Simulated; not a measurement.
Run report: Ta₁₂HI, single-point calculation

Ta₁₂HI (slab, 14 atoms in the cell), computed with DFT PBE+D3(BJ), scalar-relativistic, plane waves, PAW, no spin polarisation.

The structure derives from an entry of the Crystallography Open Database. It belongs to a series of runs on one base structure; here: the whole at its places in the relaxed adsorbed structure. Figures and captions count atoms from 1; the log counts them from 0 in places.

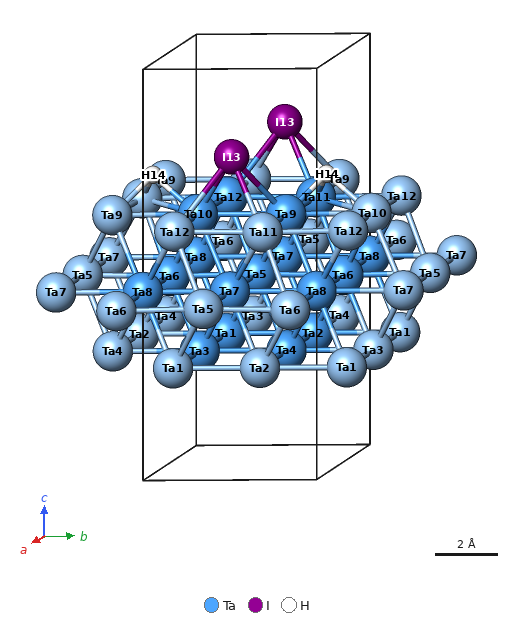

**Figure 1.** The structure as given in the input (ball-and-stick view of the cell of the calculation, with the vacuum cut short, seen slightly off an axis; neighbours outside the cell are drawn fainter; atoms are numbered from 1 in the order of the input). An atom can appear more than once, as a periodic image.

**Results in brief**

- outcome: converged
- electrons treated: 174
- free energy: −126715.9366 eV
- work function, top face: 3.61 eV
- work function, bottom face: 4.76 eV
- Fermi energy: 3.847 eV
- gap on the k-point mesh: none (metallic)
- work function (upper face): 3.61 eV
- largest force (length of the vector): 0.151 eV/Å
- hardware: 4 threads of Intel Xeon (Granite Rapids), 32 GiB of memory available, shared host
- wall time: 9.7 s (CPU time 36 s)
- peak memory: 1.8 GiB

**Remarks**

Spin–orbit coupling is left out, which matters for Ta.

**The input**
```yaml
crystal:
  lattice:
    - [5.6896945747, 0.0, 0.0]
    - [-1.8965648582, 5.3642954889, 0.0]
    - [0.0, 0.0, 22.6456161668]
  atoms:
    - { symbol: Ta, position: [0.25, 0.25, 0.3532692571] }
    - { symbol: Ta, position: [0.25, 0.75, 0.3532692571] }
    - { symbol: Ta, position: [0.75, 0.25, 0.3532692571] }
    - { symbol: Ta, position: [0.75, 0.75, 0.3532692571] }
    - { symbol: Ta, position: [0.5004412707, 0.5000751034, 0.4536497393] }
    - { symbol: Ta, position: [0.4995957979, 0.0003652756, 0.4512526843] }
    - { symbol: Ta, position: [2.00088e-05, 0.4999958024, 0.4536661009] }
    - { symbol: Ta, position: [-8.60683e-05, -0.0004254398, 0.453648112] }
    - { symbol: Ta, position: [0.7521227192, 0.7479069688, 0.5547182631] }
    - { symbol: Ta, position: [0.7289872033, 0.2324977637, 0.5545571822] }
    - { symbol: Ta, position: [0.2674605581, 0.7709611793, 0.5546144044] }
    - { symbol: Ta, position: [0.244478345, 0.2554646451, 0.5551207646] }
    - { symbol: I, position: [0.9921041321, 0.5074294245, 0.6523770419] }
    - { symbol: H, position: [1.573887966, 0.926367548, 0.6049628529] }
basis:
  ecutwfc: 420
kpoints:
  mp_grid: { grid: [4, 4, 1] }
hamiltonian:
  xc: pbe
  dispersion: d3bj
scf:
  occupations: { method: gaussian, width: 0.1 }
output:
  forces: true
  eigenvalues: true
  write_density: true
  volumetric_format: npy
efield:
  axis: 3
  dipole_correction: true
  ramp_width: 0.04
```

Command:
```bash
dft run input.yaml --threads 4 --pin off --max-ram 10240MiB --backend cpu --events-out ev --progress --plain --runs-dir out
```

**Log**
```
Engine: dft, x86_64-unknown-linux-gnu
Pseudopotentials: kind: paw
Pseudopotential: Ta, paw, valence charge 13, recommended cutoff 420 eV (normal), Ta.paw
Pseudopotential: I, paw, valence charge 17, recommended cutoff 420 eV (normal), I.paw
Pseudopotential: H, paw, valence charge 1, recommended cutoff 420 eV (normal), H.paw
Functional definition: PBE
  parameter kappa = 0.804
  parameter beta = 0.06672455060314922
  exchange = pbe_x(kappa = kappa, mu = beta*pi^2/3)
  correlation = pbe_c(beta = beta)
Crystal: 14 atoms, lattice volume = 691.171 Å³
Basis set: ecut = 420 eV, 13523 PW (Γ), exchange–correlation on 80×80×320 points (8 copies of the dense FFT grid, shifted against one another)
Bands: 105, of which v1, the nominal top of the filled ones, is band 87 counted from 1 (86 counted from 0)
Symmetry: 1 space group operations
Space group: P1 (ITA 1), of the structure as read, at distance tolerance 8.8e-5 Å
k-points: 10 of 16 (time reversal used)
Non-local potential: Ta, projectors of the file, l = 0: 3, l = 1: 2, l = 2: 2, l = 3: 1
Non-local potential: I, projectors of the file, l = 0: 2, l = 1: 2, l = 2: 2, l = 3: 2
Non-local potential: H, projectors of the file, l = 0: 2, l = 1: 1
PAW form: soft (Blöchl's): semilocal exchange-correlation on the pseudo side does not see the compensation charge
PAW one-centre angular grid: Ta, 590 points (default); XC on 64 Gauss nodes
PAW one-centre angular grid: I, 590 points (default); XC on 64 Gauss nodes
PAW one-centre angular grid: H, 110 points (default); XC on 64 Gauss nodes
Initial density: superposition of atomic densities (neutral atoms: chi_scale 0, normalization atom), corrected by the library's trained network
Initial wavefunctions: pseudopotential atomic-orbital guess
Functional: x = pbe(κ = 0.804, μ = 0.2195149727645171), c = pbe(β = 0.06672455060314922)
SCF iter   1: F=—  HF=-126716.006609 eV  |F-HF|=—  |Δ(HF+E_count)|=         —  Δρ=4.75e-3  dr2=1.18e0  ethr=1.77e-3  p=0.167 e·Å  D=4.37e-2 V/Å  ΔV_dip=-0.99 eV  dr2_dipole=2.42e-1  V_vac-E_F(+/−)=3.76/4.75 eV  ⟨swp⟩=10.7  Hψ=5349  notcnv=0
efield: sawtooth ramp at fractional position 0.9828 (placed from the atoms, in the widest stretch of the axis that holds none; the zero of the levels goes with the place), width 0.0400; the density the first Hamiltonian is built on has a dipole p = 0.167 e·Å; the dipole correction subtracts the counter field D = 4.37e-2 V/Å, which shifts the + side's vacuum level by -0.99 eV against the − side's; the planar-averaged density in the ramp window peaks in size at 2.9e-5 e/Å³
preconditioner: auto → LDOS  [metal: Δε(μ)=0.015 eV  Ē_g=4.465 eV  σ=0.100 eV  W_gap=0.08  n_scr=106 (ndim 8)  ℏωp=11.6 eV  f_vac=0.566  D(μ)=14.18/eV (n_scr^D=76)  β→1.0]
SCF iter   2: F=—  HF=-126715.935789 eV  |F-HF|=—  |Δ(HF+E_count)|=   7.08e-2  Δρ=1.93e-3  dr2=6.75e-2  ethr=6.78e-4  p=0.193 e·Å  D=5.04e-2 V/Å  ΔV_dip=-1.14 eV  dr2_dipole=5.24e-3  V_vac-E_F(+/−)=3.58/4.73 eV  ⟨swp⟩=2.9  Hψ=1419  notcnv=0  defer=76
SCF iter   3: F=—  HF=-126715.937011 eV  |F-HF|=—  |Δ(HF+E_count)|=   1.22e-3  Δρ=5.23e-4  dr2=4.33e-3  ethr=3.88e-5  p=0.196 e·Å  D=5.12e-2 V/Å  ΔV_dip=-1.16 eV  dr2_dipole=4.48e-5  V_vac-E_F(+/−)=3.59/4.75 eV  ⟨swp⟩=2.0  Hψ=1346  notcnv=0  defer=76
SCF iter   4: F=—  HF=-126715.937026 eV  |F-HF|=—  |Δ(HF+E_count)|=   1.47e-5  Δρ=2.18e-4  dr2=7.66e-4  ethr=2.49e-6  p=0.191 e·Å  D=4.99e-2 V/Å  ΔV_dip=-1.13 eV  dr2_dipole=1.49e-5  V_vac-E_F(+/−)=3.62/4.75 eV  ⟨swp⟩=2.9  Hψ=1798  notcnv=0  defer=76
SCF iter   5: F=—  HF=-126715.936994 eV  |F-HF|=—  |Δ(HF+E_count)|=   3.16e-5  Δρ=8.25e-5  dr2=5.98e-5  ethr=4.40e-7  p=0.194 e·Å  D=5.07e-2 V/Å  ΔV_dip=-1.15 eV  dr2_dipole=3.38e-6  V_vac-E_F(+/−)=3.60/4.75 eV  ⟨swp⟩=2.9  Hψ=1813  notcnv=0  defer=76
SCF iter   6: F=—  HF=-126715.936590 eV  |F-HF|=—  |Δ(HF+E_count)|=   4.04e-4  Δρ=2.84e-5  dr2=7.08e-6  ethr=3.44e-8  p=0.194 e·Å  D=5.07e-2 V/Å  ΔV_dip=-1.15 eV  dr2_dipole=1.44e-11  V_vac-E_F(+/−)=3.61/4.75 eV  ⟨swp⟩=2.9  Hψ=1891  notcnv=0  defer=68
SCF iter   7: F=—  HF=-126715.936594 eV  |F-HF|=—  |Δ(HF+E_count)|=   3.97e-6  Δρ=9.73e-6  dr2=8.66e-7  ethr=4.07e-9  p=0.194 e·Å  D=5.07e-2 V/Å  ΔV_dip=-1.15 eV  dr2_dipole=1.19e-9  V_vac-E_F(+/−)=3.61/4.75 eV  ⟨swp⟩=2.0  Hψ=1727  notcnv=0  defer=68
SCF iter   8: F=—  HF=-126715.936594 eV  |F-HF|=—  |Δ(HF+E_count)|=   6.40e-7  Δρ=3.04e-6  dr2=1.33e-7  ethr=4.98e-10  p=0.194 e·Å  D=5.07e-2 V/Å  ΔV_dip=-1.15 eV  dr2_dipole=5.79e-9  V_vac-E_F(+/−)=3.61/4.76 eV  ⟨swp⟩=2.1  Hψ=1735  notcnv=0  defer=68
SCF iter   9: F=-126715.936594 eV  HF=-126715.936594 eV  |F-HF|=2.19e-8  |Δ(HF+E_count)|=   8.20e-8  Δρ=9.67e-7  dr2=1.18e-8  ethr=5.75e-11  p=0.194 e·Å  D=5.08e-2 V/Å  ΔV_dip=-1.15 eV  dr2_dipole=5.68e-12  V_vac-E_F(+/−)=3.61/4.76 eV  ⟨swp⟩=16.5  Hψ=5246  notcnv=0
SCF 1 converged in 9 iterations: F = -126715.936594 eV  dr2 = 1.18e-8
  greatest PAW one-centre occupation: 1.000 electrons in one spin orbital (limit 2), on the Ta atom at site 1 (counted from 0), in its partial waves of l = 0
SCF converged after 9 iterations
Free energy (F): -126715.936594 eV
Harris-Foulkes:  -126715.936594 eV  (|F-HF|=2.19e-8)
Internal energy: -126715.865782 eV  (E = F + TS)
E sigma→0 (E₀):  -126715.901188 eV
Entropy (-TS):   -0.070812 eV (-5.058 meV/atom)
Fermi energy:    3.847227 eV
Dipole field:    D = 0.050751 V/Å  (p = 0.193850 e·Å, saw-weighted, corrected)
Work function:   Φ+ = 3.6059 eV   Φ− = 4.7552 eV
Levels:          The Fermi level and band energies are counted from a zero that moves with the ramp; work functions are not
--- Per-component energies (eV) ---
  E_band       = -4038.439360
  E_kinetic    = 4587.265059
  E_local      = -154670.083387  (includes V_loc(G=0)·N_el)
  E_nonlocal   = 92.613618
  E_hartree    = 75149.112192
  E_xc         = -2751.404775
  E_vxc        = -2579.230186  (∫ρ·V_xc dr)
  E_paw        = -105576.814358  (= ΣΔE_a)
  E_vpaw       = -1773.017110  (= ΣTr[D̂ρ^β])
  E_aug_tail   = 0.000638  (compensation charges beyond the density's cutoff)
  E_efield     = 0.004919  (sawtooth field / dipole correction)
  E_vefield    = 5.779108  (∫n·V_field dr)
  E_ewald      = 56459.238034
  E_disp       = -5.797722  (pairwise vdW)
  E_smearing   = -0.070812  (= −TS)
  E_closure    = -0.000000  (closes the sum)
  Σ components = -126715.936594   (vs F -126715.936594, Δ=0.00e0)
--- Forces (eV/Å), atoms counted from 1 ---
  atom   1  Ta    -0.06276620     0.04431364     0.11976770
  atom   2  Ta    -0.01049425    -0.02889920    -0.12219550
  atom   3  Ta     0.02377174     0.01978787    -0.12456747
  atom   4  Ta     0.05134109    -0.03632232     0.13751172
  atom   5  Ta    -0.00064450     0.00529660    -0.00002223
  atom   6  Ta     0.00013900    -0.00148213    -0.00105978
  atom   7  Ta    -0.00060363     0.00162405     0.00056848
  atom   8  Ta    -0.00567178    -0.00249755     0.00020937
  atom   9  Ta     0.00294267    -0.00439860    -0.01397579
  atom  10  Ta    -0.00685149    -0.00193800    -0.00937214
  atom  11  Ta     0.00197311     0.00781124    -0.01698073
  atom  12  Ta     0.00320820    -0.00242464    -0.00726243
  atom  13  I      0.00926878    -0.00223501     0.02625497
  atom  14  H     -0.00561524     0.00136574     0.01121791
  max |Σ_I F_I| component: 9.41e-5 eV/Å
--- Band table (eV; the first three rows and the last of 10) ---
  k-point 0: bands = ["-63.6987", "-63.6294", "-63.5953", "-63.5799", "-63.5642", "-63.5204", "-63.5068", "-63.4698", "-63.2616", "-63.1664", "-63.1657", "-63.0619", "-42.8111", "-42.8041", "-42.8026", "-42.7709", "-42.7668", "-30.7620", "-30.6778", "-30.6458", "-30.6140", "-30.5759", "-30.5698", "-30.5332", "-30.5288", "-30.5228", "-30.3284", "-30.3042", "-30.2845", "-30.2245", "-30.2171", "-30.1934", "-30.1692", "-30.1124", "-29.9095", "-29.9081", "-29.8459", "-29.8337", "-29.7983", "-29.7466", "-29.7276", "-29.7275", "-29.6569", "-29.5855", "-29.5810", "-29.5380", "-29.5042", "-29.5024", "-29.4378", "-29.3498", "-29.3100", "-29.2685", "-29.2181", "-10.4967", "-3.8070", "-2.6384", "-1.5512", "-1.1349", "-1.0127", "-1.0075", "-0.3972", "-0.2709", "-0.1395", "0.0473", "0.1016", "0.1397", "0.3299", "0.5017", "0.9162", "0.9353", "1.6446", "2.1167", "2.2163", "2.2817", "2.2894", "2.2945", "2.3115", "2.3440", "2.7875", "2.9792", "2.9850", "3.3848", "3.6003", "3.6934", "4.0080", "4.1715", "4.2094", "4.5445", "4.8447", "4.9937", "5.0282", "5.0581", "5.1954", "5.3764", "6.0385", "6.3761", "6.4581", "6.7063", "6.7078", "6.8481", "7.0311", "7.0485", "7.2233", "7.2692", "7.2930"]
  k-point 1: bands = ["-63.6926", "-63.6299", "-63.5958", "-63.5704", "-63.5695", "-63.5257", "-63.5048", "-63.4761", "-63.2575", "-63.1700", "-63.1629", "-63.0652", "-42.8111", "-42.8041", "-42.8026", "-42.7709", "-42.7668", "-30.7016", "-30.6160", "-30.5812", "-30.5585", "-30.5287", "-30.5141", "-30.4893", "-30.4720", "-30.4178", "-30.3389", "-30.3121", "-30.3017", "-30.2498", "-30.2135", "-30.1751", "-30.1504", "-30.1110", "-29.9454", "-29.9212", "-29.8967", "-29.8690", "-29.8527", "-29.7884", "-29.7604", "-29.7038", "-29.6736", "-29.6387", "-29.5830", "-29.5665", "-29.5324", "-29.5175", "-29.4413", "-29.4386", "-29.3651", "-29.3214", "-29.2481", "-10.4846", "-3.3934", "-2.3142", "-1.5736", "-1.0542", "-0.8755", "-0.6773", "-0.4718", "0.0067", "0.1371", "0.2377", "0.3928", "0.4886", "0.6126", "0.7292", "1.0716", "1.3828", "1.7002", "2.1281", "2.3110", "2.3637", "2.4181", "2.4491", "2.4923", "2.5824", "2.6926", "2.8835", "3.0116", "3.1904", "3.2165", "3.3703", "3.7047", "3.8725", "4.0462", "4.1224", "4.3209", "4.4318", "4.5011", "4.5920", "5.1364", "5.3031", "5.3547", "5.7207", "6.1560", "6.3653", "6.5289", "6.5858", "6.7380", "6.8911", "6.9725", "7.0706", "7.1141"]
  k-point 2: bands = ["-63.6853", "-63.6328", "-63.5926", "-63.5772", "-63.5496", "-63.5453", "-63.4924", "-63.4899", "-63.2531", "-63.1745", "-63.1595", "-63.0687", "-42.8111", "-42.8041", "-42.8026", "-42.7709", "-42.7667", "-30.6246", "-30.5816", "-30.5127", "-30.4848", "-30.4794", "-30.4703", "-30.4017", "-30.3879", "-30.3596", "-30.3527", "-30.2697", "-30.2405", "-30.2334", "-30.1513", "-30.1273", "-30.1177", "-30.0992", "-30.0853", "-30.0637", "-30.0487", "-29.9510", "-29.9244", "-29.7460", "-29.7229", "-29.6985", "-29.6818", "-29.6356", "-29.6154", "-29.6100", "-29.5835", "-29.5431", "-29.5278", "-29.5191", "-29.4420", "-29.3291", "-29.2550", "-10.4726", "-2.7511", "-2.0120", "-1.4980", "-1.3319", "-0.8870", "-0.6453", "-0.0264", "0.1606", "0.7314", "0.7405", "0.8019", "0.8822", "0.9203", "1.1713", "1.4726", "1.5425", "2.0347", "2.0799", "2.0955", "2.2657", "2.3191", "2.3455", "2.4229", "2.6931", "2.8107", "2.8655", "3.1047", "3.1912", "3.2513", "3.2898", "3.3522", "3.3988", "3.4790", "3.6692", "3.8628", "4.0551", "4.0831", "4.2562", "4.9178", "5.2073", "5.3127", "5.5097", "5.6965", "5.7452", "5.7742", "6.0189", "6.1549", "6.5151", "6.7960", "6.8395", "6.9494"]
  k-point 9: bands = ["-63.6767", "-63.6161", "-63.6001", "-63.5953", "-63.5325", "-63.5194", "-63.5186", "-63.5069", "-63.2451", "-63.1694", "-63.1656", "-63.0758", "-42.8111", "-42.8041", "-42.8026", "-42.7709", "-42.7667", "-30.5207", "-30.4950", "-30.4221", "-30.4116", "-30.3989", "-30.3762", "-30.2603", "-30.2461", "-30.2327", "-30.2258", "-30.2028", "-30.1994", "-30.1703", "-30.1622", "-30.0990", "-30.0707", "-30.0587", "-30.0498", "-30.0422", "-30.0290", "-30.0204", "-30.0079", "-29.9729", "-29.9478", "-29.7952", "-29.7516", "-29.7424", "-29.6655", "-29.6503", "-29.6205", "-29.6096", "-29.5620", "-29.5312", "-29.5256", "-29.4904", "-29.4498", "-10.4658", "-2.3605", "-1.6202", "-1.3134", "-0.9813", "-0.8745", "-0.7827", "0.2463", "0.3172", "0.4780", "0.6322", "1.0106", "1.2501", "1.2990", "1.4136", "2.0706", "2.2217", "2.2742", "2.3485", "2.3540", "2.4184", "2.5317", "2.5953", "2.8120", "2.9987", "3.0214", "3.0628", "3.1577", "3.2984", "3.5193", "3.6584", "3.6706", "3.7094", "3.8451", "3.8636", "3.9174", "4.1588", "4.2393", "4.5843", "4.6219", "4.7977", "4.8309", "4.9275", "5.3090", "5.5345", "5.6053", "5.6716", "5.7451", "5.8892", "5.9074", "5.9557", "6.1510"]
```

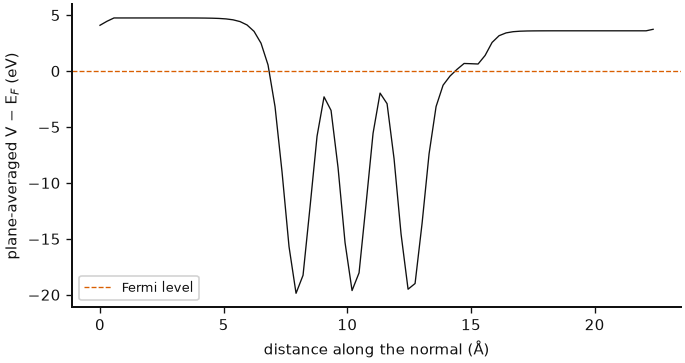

**Figure 2.** Plane average of the electrostatic potential energy of an electron across the cell, from the Fermi level. The vacuum level lies 3.61 eV above the Fermi level on the upper side and 4.76 eV on the lower.

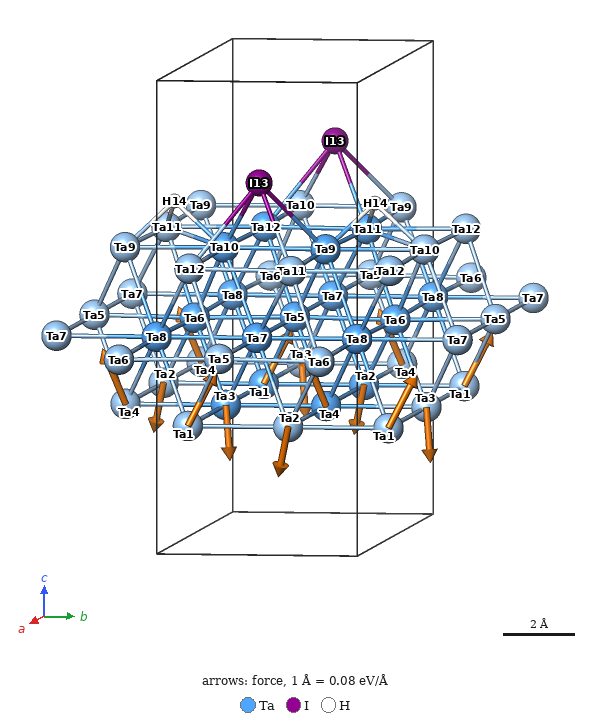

**Figure 3.** Forces on the atoms as orange arrows (ball-and-stick view of the cell of the calculation, with the vacuum cut short, seen slightly off an axis; neighbours outside the cell are drawn fainter; atoms are numbered from 1 in the order of the input); the smallest are left out. The largest act on Ta4 (0.15 eV/Å); Ta1 (0.14 eV/Å); Ta2, Ta3 (0.13 eV/Å). The geometry is not a stationary point of this energy.

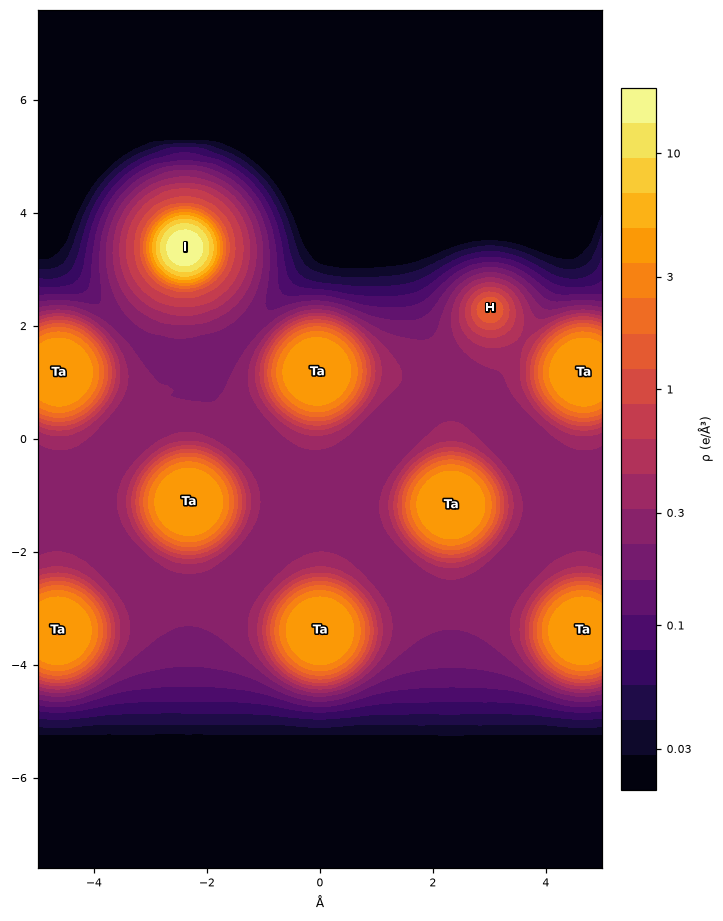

**Figure 4.** Valence electron density on the (110) plane of the calculation cell, a cut from vacuum to vacuum. The section cuts through Ta, I and H sites. Ta–H (2.01 Å): ρ at the midpoint is about 0.6 e/Å³, with its minimum of 0.41 e/Å³ about 1.2 Å from Ta. The density dies away to nearly zero in the vacuum. The plotted fields are those of the smooth pseudo-waves, so they aren't physical inside the PAW spheres.
